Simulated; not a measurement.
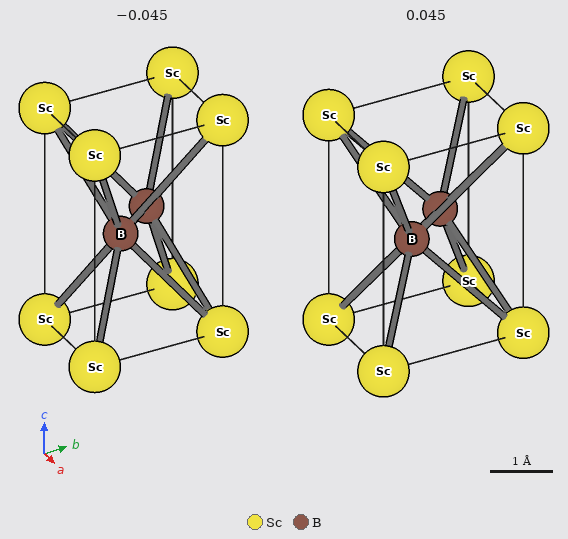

Solid ScB₂ (set up in P6/mmm), under biaxial strain in the a–b plane (c relaxed, atoms fixed by symmetry), with energies (extrapolated to zero smearing) counted from the relaxed crystal, which is the row at zero. The picture shows the first and the last member. A ball-and-stick model of the cell of the calculation, seen slightly off an axis.

Computed with an electronic-structure code: DFT PBE, scalar-relativistic, plane waves, PAW. Settings: plane-wave cutoff 420 eV; k-point mesh 15 × 15 × 12; occupations gaussian; smearing width 0.1 eV; no spin polarisation; force threshold 0.008 eV/Å.

| strain | energy (meV/atom) | a (Å) | c (Å) |
| --- | --- | --- | --- |
| −0.045 | 70.72 | 3.002 | 3.591 |
| −0.03 | 30.68 | 3.049 | 3.567 |
| −0.015 | 7.52 | 3.096 | 3.543 |
| 0.0 | 0.00 | 3.143 | 3.522 |
| 0.015 | ? | ? | ? |
| 0.03 | 27.89 | 3.237 | 3.487 |
| 0.045 | 60.94 | 3.285 | 3.471 |

Q: One row is withheld. What does the calculation give there?

A: A parabola through three neighbouring rows (−0.015, 0.0, 0.03) gives, with Lagrange weights, (−0.3333)(7.52) + (1.0000)(0.00) + (0.3333)(27.89) = 6.79 meV/atom. The calculation gives 7.17 meV/atom (a = 3.190 Å, c = 3.504 Å). The estimate is 0.38 meV/atom too low. From the first member to the last: Sc–Sc 3.002 → 3.285 Å, B–B 1.733 → 1.896 Å, B–Sc 2.495 → 2.571 Å.

The whole series:

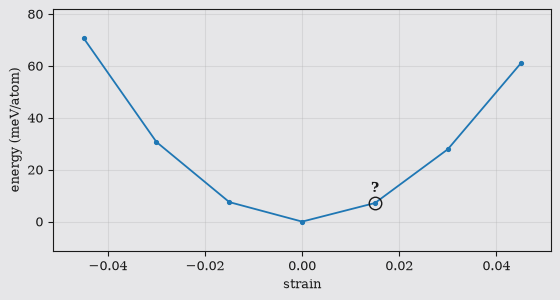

Wall time of the runs with 3 atoms in the input, where recorded: PBE single point, 4.2 s; PBE cell relaxation (6 runs), 32 to 40 s each. They ran on one thread (processor not recorded). This isn't a like-for-like benchmark. The program was a development build.
